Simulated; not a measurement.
**Run report: FeNi, single-point calculation**

The run: single-point calculation of FeNi (2 atoms in the cell). Method and program: DFT r2SCAN, scalar-relativistic, plane waves, PAW, spin-polarised.

The structure derives from an entry of the Crystallography Open Database. It belongs to a series of runs on one base structure; here: ratio of the length along z to the lengths across it x 0.85, volume and fractional coordinates fixed. Figures and captions count atoms from 1; the log counts them from 0 in places.

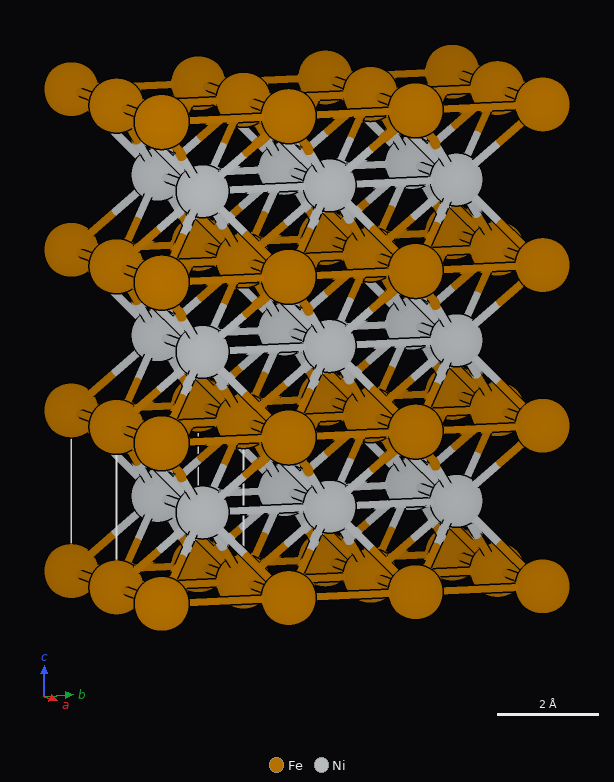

The structure (ball-and-stick view of the cell of the calculation, repeated 2 × 3 × 3, seen slightly off an axis). An atom can appear more than once, as a periodic image. Near neighbours in the periodic cell (some may lie outside the picture): Fe has 4 Fe at 2.67 Å and 8 Ni at 2.48 Å; Ni has 8 Fe at 2.48 Å and 4 Ni at 2.67 Å.

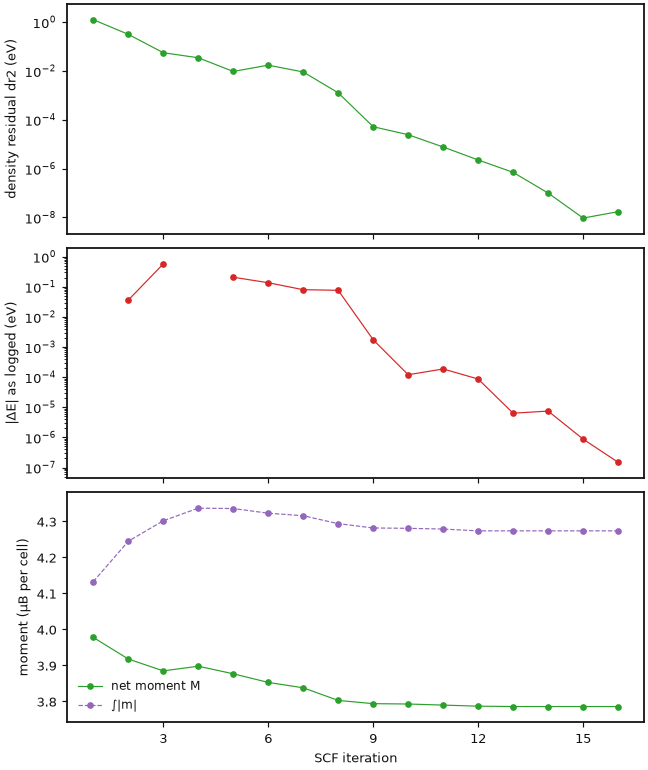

Convergence of the self-consistent field: density residual dr2, size of the energy change and magnetic moment against the SCF iteration. The residual falls almost steadily, with no more than small rises. The net moment goes from 4.0 to 3.8 μB per cell.

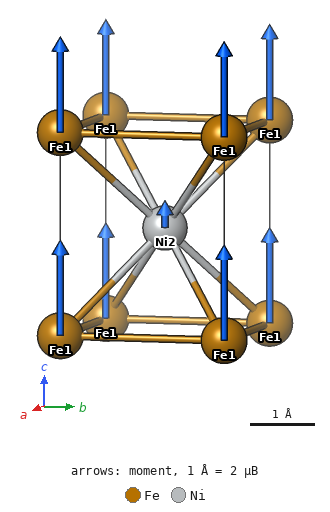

Magnetic moments of the sites as blue arrows (ball-and-stick view of the cell of the calculation, seen slightly off an axis; atoms are numbered from 1 in the order of the input); small moments hardly show. The run is collinear, so the axis drawn is arbitrary. Site moments: Fe1 (3.06 μB); Ni2 (0.90 μB). They are counted near the atoms and needn't add up to the moment of the cell.

The input that produced these results follows, with the program's output.

Input file:
```yaml
crystal:
  lattice:
    - [2.6740049973, 0.0, 0.0]
    - [0.0, 2.6740049973, 0.0]
    - [0.0, 0.0, 3.2141898994]
  atoms:
    - { symbol: Fe, position: [0.0, 0.0, 0.0], spin: 3.24 }
    - { symbol: Ni, position: [0.5, 0.5, 0.5], spin: 0.78 }
basis:
  ecutwfc: 500
kpoints:
  mp_grid: { grid: [20, 20, 14] }
hamiltonian:
  xc: r2scan
scf:
  occupations: { method: gaussian, width: 0.15 }
output:
  forces: true
  stress: true
  eigenvalues: true
  populations: true
magnetization:
  spin_polarized: true
```

Launch command:
```bash
dft run input.yaml --threads 1 --pin off --max-ram 2560MiB --backend cpu --events-out ev --progress --plain --runs-dir out
```

The program's output:
```
Engine: dft, aarch64-unknown-linux-gnu
Pseudopotentials: kind: paw
Pseudopotential: Fe, paw, valence charge 16, recommended cutoff 500 eV (meta_gga), Fe.paw
Pseudopotential: Ni, paw, valence charge 18, recommended cutoff 500 eV (meta_gga), Ni.paw
Functional definition: r2SCAN
  parameter k0 = 0.174
  parameter k1 = 0.065
  parameter a1 = 4.9479
  exchange = r2scan_x(k0 = k0, k1 = k1, a1 = a1)
  correlation = r2scan_c
Crystal: 2 atoms, lattice volume = 22.982 Å³
Basis set: ecut = 500 eV, 575 PW (Γ), exchange–correlation on 80×80×96 points (64 copies of the dense FFT grid, shifted against one another)
Bands: 24, of which v1, the nominal top of the filled ones, is band 17 counted from 1 (16 counted from 0)
Symmetry: 16 space group operations
Space group: P4/mmm (ITA 123), of the structure as read, at distance tolerance 2.8e-5 Å
Magnetic group: BNS 123.339 (UNI 999), of the structure as read, at distance tolerance 2.8e-5 Å
k-points: 528 of 5600
Non-local potential: Fe, projectors of the file, l = 0: 3, l = 1: 2, l = 2: 3, l = 3: 1
Non-local potential: Ni, projectors of the file, l = 0: 3, l = 1: 2, l = 2: 3, l = 3: 1
PAW form: soft (Blöchl's): semilocal exchange-correlation on the pseudo side does not see the compensation charge
PAW frozen core: Fe, regenerated for the run's functional (the file was generated under x = pbe(κ = 0.804, μ = 0.2195149727645171), c = pbe(β = 0.06672455060314922))
PAW frozen core: Ni, regenerated for the run's functional (the file was generated under x = pbe(κ = 0.804, μ = 0.2195149727645171), c = pbe(β = 0.06672455060314922))
PAW one-centre angular grid: Fe, 590 points (default); XC on 160 Gauss nodes
PAW one-centre angular grid: Ni, 590 points (default); XC on 160 Gauss nodes
Initial density: superposition of atomic densities (chi_scale 0.1, normalization cell)
Starting moments: Σ|m| = 4.02 μB on 2 of 2 sites
Initial wavefunctions: pseudopotential atomic-orbital guess
Functional: x = r2scan, c = r2scan; τ floored in thin density (d = 2e-4 eV/Å³)
SCF iter   1: F=—  HF=-10330.033714 eV  |F-HF|=—  |Δ(HF+E_count)|=         —  Δρ=8.14e-2 (↑2.13e-2 ↓8.14e-2)  dr2=1.25e0  dr2_τ=1.09e-2  dr2_m=3.44e-1  M=3.978 μB ∫|m|=4.133 μB  β_m=1.00  ethr=3.10e-3  ⟨swp⟩=5.1  Hψ=93682  notcnv=0
Mixer restart at iter 1: flushing history
preconditioner: auto → none  [metal: Δε(μ)=0.001 eV  Ē_g=10.732 eV  σ=0.150 eV  W_gap=0.00  n_scr=6 (ndim 8)  ℏωp=32.9 eV  f_vac=0.000  D(μ)=2.09/eV (n_scr^D=28)  sad-step TF]
SCF iter   2: F=—  HF=-10329.997703 eV  |F-HF|=—  |Δ(HF+E_count)|=   3.60e-2  Δρ=2.71e-2 (↑1.79e-2 ↓2.71e-2)  dr2=3.15e-1  dr2_τ=4.99e-3  dr2_m=2.39e-2  M=3.918 μB ∫|m|=4.245 μB  β_m=1.00  ethr=3.10e-3  ⟨swp⟩=3.0  Hψ=49905  notcnv=0  defer=1863  κ⁻¹=1.0e0(r=1)
SCF iter   3: F=—  HF=-10330.569947 eV  |F-HF|=—  |Δ(HF+E_count)|=   5.72e-1  Δρ=1.45e-2 (↑1.13e-2 ↓1.45e-2)  dr2=5.56e-2  dr2_τ=5.61e-4  dr2_m=5.68e-3  M=3.885 μB ∫|m|=4.302 μB  β_m=1.00  ethr=9.26e-4  ⟨swp⟩=2.6  Hψ=41567  notcnv=0  defer=1872  κ⁻¹=5.1e-1(r=2)
SCF iter   4: F=—  HF=-10330.777762 eV  |F-HF|=—  |Δ(HF+E_count)|=         —  Δρ=1.21e-2 (↑1.21e-2 ↓7.96e-3)  dr2=3.46e-2  dr2_τ=3.49e-4  dr2_m=2.70e-3  M=3.898 μB ∫|m|=4.337 μB  β_m=1.00  ethr=1.63e-4  ⟨swp⟩=2.9  Hψ=48642  notcnv=0  defer=1831
Mixer restart at iter 4: flushing history
SCF iter   5: F=—  HF=-10330.984733 eV  |F-HF|=—  |Δ(HF+E_count)|=   2.07e-1  Δρ=6.66e-3 (↑5.71e-3 ↓6.66e-3)  dr2=9.52e-3  dr2_τ=2.90e-4  dr2_m=6.03e-4  M=3.877 μB ∫|m|=4.336 μB  β_m=1.00  ethr=1.02e-4  ⟨swp⟩=2.4  Hψ=43717  notcnv=0  defer=1835  κ⁻¹=1.0e0(r=1)
SCF iter   6: F=—  HF=-10331.120325 eV  |F-HF|=—  |Δ(HF+E_count)|=   1.36e-1  Δρ=7.55e-3 (↑4.80e-3 ↓7.55e-3)  dr2=1.72e-2  dr2_τ=1.37e-4  dr2_m=6.06e-4  M=3.853 μB ∫|m|=4.323 μB  β_m=1.00  ethr=2.80e-5  ⟨swp⟩=2.0  Hψ=49448  notcnv=0  defer=1842  κ⁻¹=1.6e-1(r=2)
SCF iter   7: F=—  HF=-10331.200274 eV  |F-HF|=—  |Δ(HF+E_count)|=   7.99e-2  Δρ=5.45e-3 (↑3.33e-3 ↓5.45e-3)  dr2=9.06e-3  dr2_τ=7.86e-5  dr2_m=3.71e-4  M=3.838 μB ∫|m|=4.316 μB  β_m=1.00  ethr=2.80e-5  ⟨swp⟩=2.5  Hψ=46042  notcnv=0  defer=1858  κ⁻¹=1.3e-2(r=3)
SCF iter   8: F=—  HF=-10331.276468 eV  |F-HF|=—  |Δ(HF+E_count)|=   7.62e-2  Δρ=1.73e-3 (↑1.12e-3 ↓1.73e-3)  dr2=1.27e-3  dr2_τ=7.91e-6  dr2_m=3.56e-5  M=3.803 μB ∫|m|=4.294 μB  β_m=1.00  ethr=2.66e-5  ⟨swp⟩=2.0  Hψ=50340  notcnv=0  defer=1863  κ⁻¹=1.2e-3(r=4)
SCF iter   9: F=—  HF=-10331.278207 eV  |F-HF|=—  |Δ(HF+E_count)|=   1.74e-3  Δρ=5.34e-4 (↑2.65e-4 ↓5.34e-4)  dr2=5.20e-5  dr2_τ=7.71e-7  dr2_m=9.70e-6  M=3.794 μB ∫|m|=4.282 μB  β_m=1.00  ethr=3.73e-6  ⟨swp⟩=2.1  Hψ=45239  notcnv=0  defer=1858  κ⁻¹=9.7e-5(r=5)
SCF iter  10: F=—  HF=-10331.278327 eV  |F-HF|=—  |Δ(HF+E_count)|=   1.20e-4  Δρ=3.70e-4 (↑2.02e-4 ↓3.70e-4)  dr2=2.45e-5  dr2_τ=1.62e-7  dr2_m=2.85e-6  M=3.793 μB ∫|m|=4.281 μB  β_m=1.00  ethr=1.53e-7  ⟨swp⟩=2.3  Hψ=35105  notcnv=0  defer=1858  κ⁻¹=7.9e-5(r=6)
SCF iter  11: F=—  HF=-10331.278514 eV  |F-HF|=—  |Δ(HF+E_count)|=   1.87e-4  Δρ=2.59e-4 (↑1.59e-4 ↓2.59e-4)  dr2=7.68e-6  dr2_τ=9.04e-8  dr2_m=1.96e-6  M=3.790 μB ∫|m|=4.279 μB  β_m=1.00  ethr=7.21e-8  ⟨swp⟩=2.2  Hψ=41228  notcnv=0  defer=1858  κ⁻¹=1.2e-5(r=7)
SCF iter  12: F=—  HF=-10331.278600 eV  |F-HF|=—  |Δ(HF+E_count)|=   8.65e-5  Δρ=1.01e-4 (↑7.80e-5 ↓1.01e-4)  dr2=2.27e-6  dr2_τ=2.31e-8  dr2_m=1.13e-7  M=3.787 μB ∫|m|=4.274 μB  β_m=1.00  ethr=2.26e-8  ⟨swp⟩=2.0  Hψ=43541  notcnv=0  defer=1858  κ⁻¹=1.9e-6(r=8)
SCF iter  13: F=—  HF=-10331.278606 eV  |F-HF|=—  |Δ(HF+E_count)|=   6.35e-6  Δρ=6.14e-5 (↑4.84e-5 ↓6.14e-5)  dr2=7.04e-7  dr2_τ=9.41e-9  dr2_m=4.27e-8  M=3.786 μB ∫|m|=4.274 μB  β_m=1.00  ethr=6.68e-9  ⟨swp⟩=2.0  Hψ=42517  notcnv=0  defer=1858  κ⁻¹=4.5e-6(r=8)
SCF iter  14: F=—  HF=-10331.278614 eV  |F-HF|=—  |Δ(HF+E_count)|=   7.47e-6  Δρ=2.64e-5 (↑2.64e-5 ↓1.67e-5)  dr2=1.00e-7  dr2_τ=1.17e-9  dr2_m=2.65e-8  M=3.786 μB ∫|m|=4.274 μB  β_m=1.00  ethr=2.07e-9  ⟨swp⟩=2.0  Hψ=43350  notcnv=0  defer=1858  κ⁻¹=2.3e-6(r=8)
SCF iter  15: F=—  HF=-10331.278615 eV  |F-HF|=—  |Δ(HF+E_count)|=   8.77e-7  Δρ=9.46e-6 (↑5.84e-6 ↓9.46e-6)  dr2=9.48e-9  dr2_τ=1.16e-10  dr2_m=2.67e-9  M=3.786 μB ∫|m|=4.274 μB  β_m=1.00  ethr=2.95e-10  ⟨swp⟩=2.0  Hψ=43377  notcnv=0  defer=1858  κ⁻¹=5.5e-7(r=8)
SCF iter  16: F=-10331.278615 eV  HF=-10331.278615 eV  |F-HF|=7.10e-8  |Δ(HF+E_count)|=   1.49e-7  Δρ=8.66e-6 (↑5.53e-6 ↓8.66e-6)  dr2=1.73e-8  dr2_τ=7.96e-11  dr2_m=8.60e-10  M=3.786 μB ∫|m|=4.274 μB  ethr=2.79e-11  ⟨swp⟩=7.2  Hψ=115009  notcnv=0
SCF 1 converged in 16 iterations: F = -10331.278615 eV  dr2 = 1.73e-8
  greatest PAW one-centre occupation: 1.005 electrons in one spin orbital (limit 2), on the Fe atom at site 0 (counted from 0), in its partial waves of l = 1
this state was not tested for a lower state beside it, because the mixer in use, unlike msr1, does not test its closes by its own steps (another_mixer; see scf.mixing.algorithm and scf.lower_state_search)
SCF converged after 16 iterations
Magnetization: 3.7863 μB (18.8932 up, 15.1068 down)
Absolute magnetization: 4.2750 μB (∫|ρ↑−ρ↓|, with the PAW one-centre terms)
Spin contamination: 0.1462 ħ² per cell (⟨S²⟩ above its minimum at these occupations)
Per-site moments (μB) at R_I (Å): [(3.0604947610238233, 1.0236240103500485), (0.9021125068932035, 1.0236240103500485)]
Free energy (F): -10331.278615 eV
Harris-Foulkes:  -10331.278615 eV  (|F-HF|=7.10e-8)
Internal energy: -10331.258251 eV  (E = F + TS)
E sigma→0 (E₀):  -10331.268433 eV
Entropy (-TS):   -0.020364 eV (-10.182 meV/atom)
Fermi energy:    18.179542 eV
--- Per-component energies (eV) ---
  E_band       = -568.659732
  E_kinetic    = 627.927991
  E_local      = -5628.132329  (includes V_loc(G=0)·N_el)
  E_nonlocal   = 863.151296
  E_hartree    = 2356.126936
  E_xc         = -191.306577
  E_vxc        = -284.146231  (∫ρ·V_xc dr)
  E_paw        = -3022.585045  (= ΣΔE_a)
  E_vpaw       = -880.526719  (= ΣTr[D̂ρ^β])
  E_aug_tail   = 0.000495  (compensation charges beyond the density's cutoff)
  E_vtau       = 20.801601  (kinetic-family band-sum trace: ∫τ·v_τ [+ j·A + Jᵃ·Aᵃ] dr)
  E_ewald      = -5335.851473
  E_core_change = -0.589544  (= ΣΔE_core)
  E_smearing   = -0.020364  (= −TS)
  E_closure    = 0.000000  (closes the sum)
  Σ components = -10331.278615   (vs F -10331.278615, Δ=0.00e0)
--- Forces (eV/Å), atoms counted from 1 ---
  atom   1  Fe     0.00000000     0.00000000     0.00000000
  atom   2  Ni     0.00000000     0.00000000     0.00000000
  max |Σ_I F_I| component: 0.00e0 eV/Å
--- Stress (GPa, compression-positive) ---
       -7.045836       0.000000       0.000000
        0.000000      -7.045836       0.000000
        0.000000       0.000000       6.208610
  P = ⅓ Tr σ = -2.6277 GPa (-26.277 kbar)
--- Band table (eV; the first three rows and the last of 1056) ---
  k-point 0 ↑: bands = ["-90.0708", "-75.0028", "-49.0180", "-49.0180", "-48.8046", "-39.7668", "-39.5723", "-39.5723", "8.5694", "12.1403", "12.4850", "14.3290", "14.3290", "14.9564", "15.0275", "15.8361", "16.4176", "16.6711", "16.6711", "23.0434", "29.7543", "29.8792", "29.8792", "35.0172"]
  k-point 1 ↑: bands = ["-90.0708", "-75.0028", "-49.0179", "-49.0179", "-48.8048", "-39.7676", "-39.5723", "-39.5723", "8.6534", "12.1656", "12.5139", "14.3440", "14.3440", "14.9705", "14.9943", "15.8227", "16.4021", "16.6236", "16.6236", "22.4934", "30.0157", "30.0157", "30.3919", "35.0433"]
  k-point 2 ↑: bands = ["-90.0708", "-75.0027", "-49.0178", "-49.0178", "-48.8053", "-39.7700", "-39.5723", "-39.5723", "8.9026", "12.2355", "12.5992", "14.3891", "14.3891", "14.8970", "15.0116", "15.7834", "16.3570", "16.4891", "16.4891", "21.2498", "30.4171", "30.4171", "31.8824", "35.1225"]
  k-point 527 ↓: bands = ["-88.4643", "-70.3526", "-47.4339", "-47.4339", "-47.3714", "-35.1478", "-35.1478", "-35.0949", "14.4040", "15.0410", "15.0410", "15.7280", "15.9715", "15.9715", "17.4439", "18.3139", "20.0776", "20.3027", "25.9335", "25.9335", "26.4430", "26.4430", "26.9828", "27.6270"]
--- Löwdin populations: 2 sites ---
  site symbol       q [e]    m [muB]
     0     Fe     15.6782     3.0953
     1     Ni     17.8038     0.8803
  spilling = 0.015235 (of n_electrons = 34.000000)
```

Results in brief:

| quantity | value |
| --- | --- |
| outcome | converged |
| space group (tolerance 0.01 Å) | P4/mmm (123) |
| electrons treated | 34 |
| free energy | −10331.2786 eV |
| Fermi energy | 18.180 eV |
| gap on the k-point mesh | none (metallic) |
| net moment of the cell | 3.79 μB |
| integrated absolute moment | 4.28 μB |
| pressure | −2.63 GPa |
| largest force (length of the vector) | under 0.001 eV/Å |
| hardware | 1 thread of Arm Neoverse V1, 24 GiB of memory available, shared host |
| wall time | 2.7 min |
| peak memory | 0.82 GiB |

Notes:

The electronic state found may not be the lowest one. The program warns: no lower state was ruled out.
